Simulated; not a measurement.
A periodic structure is given below.

```
Fe Co
1.0
     4.04518    0.00000    0.00000
     0.00000    4.04518    0.00000
     0.00000    0.00000    2.84586
Fe Co
3 1
Direct
  0.50000 0.50000 0.00000
  0.50000 0.00000 0.50000
  0.00000 0.50000 0.50000
  0.00000 0.00000 0.00000
```

**What does this file describe?**

It has the composition Fe$_{3}$Co. It belongs to space group P4/mmm (No. 123) and has a primitive tetragonal lattice. Cell content: 3 Fe, 1 Co, that is 1 formula unit. The coordination shell of Co holds eight Fe in a cubic arrangement at 2.47 Å. Fe takes two kinds of site: 1c with eight Fe in a cubic arrangement at 2.47 Å; 2e with four Fe and four Co in a cubic arrangement (2.47 Å to Fe, 2.47 Å to Co). Some metal-metal contacts may not be counted. The bonds build a three-dimensional framework.

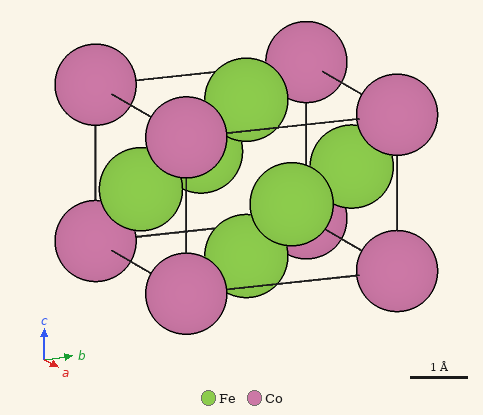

A spheres-only rendering, viewed slightly off an axis. The edges of the conventional unit cell are marked.

Its origin is a structure listed in the Materials Project. The cell was then strained or its atoms displaced on purpose. It was relaxed at fixed volume with DFT PBEsol, scalar-relativistic, plane waves, PAW.

At this level of theory the cell isn't at rest (stretched, at -11 GPa), so its distances can differ from those at equilibrium, the more so the softer the solid.

Time and hardware: a run of the PBEsol fixed-volume relaxation behind this (4 atoms in its input) took 2.5 min of wall time on one thread of virtual AMD Turin (Zen 5), with a peak memory of 0.9 GiB. Launch command: `dft run input.yaml --threads 1 --pin off --max-ram 2560MiB --backend cpu --events-out ev --progress --plain --runs-dir out`. The host was shared with other jobs. The program was a development build.
